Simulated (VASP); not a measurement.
System: BN, space group P4_2/mnm, 8 atoms in the cell. The cell is scaled at fixed shape and fractional positions. At 6.24 Å³/atom, a = 4.424 Å, c = 2.550 Å (tetragonal axes). VASP 6.6.1; PBE, VASP PAW PBE potentials, release 64 (N, B), no spin polarisation, no spin-orbit coupling, 6×6×10 k mesh, 520 eV cutoff.

At −0.1 GPa the lowest conduction levels at the points plotted lie 6.25 eV (A), 6.53 eV (Z), 6.84 eV (R) and 4.81 eV (the mesh minimum) above the valence top at Γ.

How does each level move from −18.5 GPa to 24.4 GPa?

Answer. A rises by 0.39 eV, Z rises by 0.10 eV, R rises by 0.46 eV and the mesh minimum falls by 0.08 eV. Straight lines through the points have slopes of +9 at A, +2 at Z, +11 at R and −2 at the mesh minimum (meV per GPa).

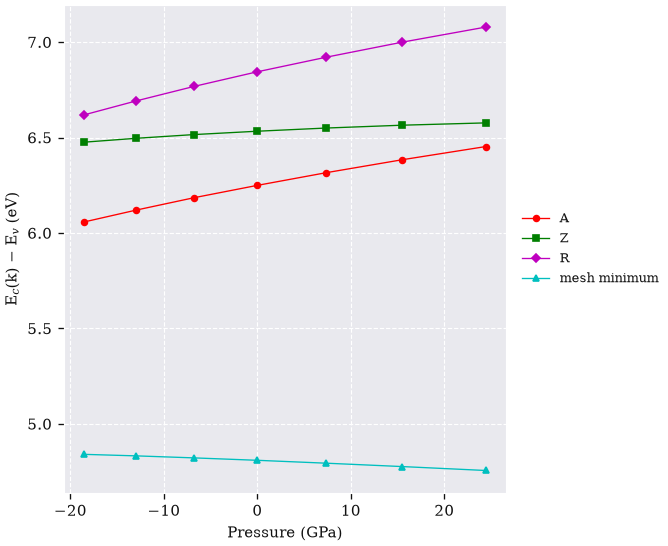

Lowest conduction level at each named k point, counted from the valence-band top at Γ, and the lowest one over the whole k mesh (the mesh minimum, which lies off these points).

```csv
pressure,A (eV),Z (eV),R (eV),mesh minimum (eV),volume (Å³/atom)
−18.5 GPa,6.06,6.48,6.62,4.84,6.61
−12.9 GPa,6.12,6.50,6.69,4.83,6.49
−6.8 GPa,6.18,6.52,6.77,4.82,6.36
−0.1 GPa,6.25,6.53,6.84,4.81,6.24
7.3 GPa,6.32,6.55,6.92,4.79,6.12
15.5 GPa,6.38,6.57,7.00,4.78,5.99
24.4 GPa,6.45,6.58,7.08,4.76,5.87
```

LDA, GGA and most meta-GGA functionals understate gaps. The usual form of BN is layered hexagonal.

Wall-clock times with 8 atoms in the input: PBE equation of state (6 runs), 36 to 47 s each; PBE single point, 46 s. They ran on one MPI rank of AMD EPYC 9R45 (Zen 5). Launch command: `mpirun -np 1 vasp_std > vasp.out`. This isn't a like-for-like benchmark. The hosts were shared, so the times are rough.
